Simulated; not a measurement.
The input:

```
crystal:
  lattice:
    - [4.37625168, 0.0, 0.0]
    - [-2.18812584, 3.7899433, 0.0]
    - [0.0, 0.0, 5.2537703]
  atoms:
    - { symbol: Ba, position: [0.0, 0.0, 0.0] }
    - { symbol: Al, position: [0.66667, 0.33333, 0.5395] }
    - { symbol: Ge, position: [0.33333, 0.66667, 0.4551] }
    - { symbol: H, position: [0.66667, 0.33333, 0.8703] }
  symmetry: { tolerance: 0.0003 }
kpoints:
  mp_grid: { grid: [7, 7, 5], shift: [0, 0, 0] }
  band_path:
    path:
      - [0.0, 0.0, 0.0]
      - [0.5, 0.0, 0.0]
      - [0.33333333, 0.33333333, 0.0]
      - [0.0, 0.0, 0.0]
      - [0.0, 0.0, 0.5]
      - [0.5, 0.0, 0.5]
      - [0.33333333, 0.33333333, 0.5]
      - [0.0, 0.0, 0.5]
      - [0.5, 0.0, 0.5]
      - [0.5, 0.0, 0.0]
      - [0.33333333, 0.33333333, 0.5]
    npoints: 6
magnetization:
  spin_polarized: false
scf:
  occupations: { method: fermi_dirac }
  lower_state_search: "off"
  max_iter: 200
hamiltonian:
  pseudopotentials: { kind: paw }
  xc: r2scan
basis:
  ecutwfc: 500
  fft_grid_basis: typed
output:
  forces: true
  stress: true
  eigenvalues: true
  bader: true
  populations: true
  elf: true
  write_potential: true
  volumetric_format: npy
  dos:
    e_range: [-12, 8]
    de: 0.05
    projected: { site_lists: { Al: [Al], Ba: [Ba], Ge: [Ge], H: [H] } }
checkpoint:
  read: saved_state
```

Predict the main features of the band structure. The path is Γ–M–K–Γ–A–L–H–A–L–M–H.

A semiconductor. The gap along this path is 1.06 eV and indirect, from the valence-band top at A to the conduction-band bottom at M; the smallest direct gap is 1.46 eV, at M. The top valence level at A is a single band, not degenerate (spin aside). The next level lies only 0.03 eV lower. The direct gaps are 1.46 eV at M, 1.71 eV at A and 2.25 eV at K.

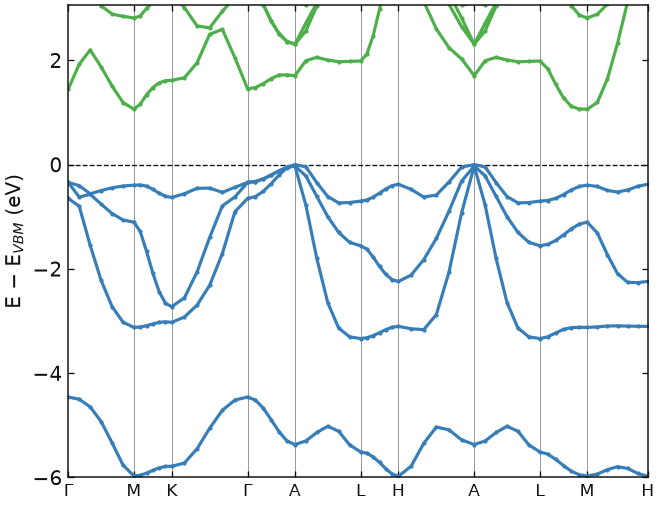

Band structure. Energies are counted from the top of the valence band. The path runs straight from each named point to the next. The path has few k points, so lines between them are rough.

Run time: the run behind this (4 atoms in its input) took 54 s of wall time on one thread (processor not recorded). The program was a development build.
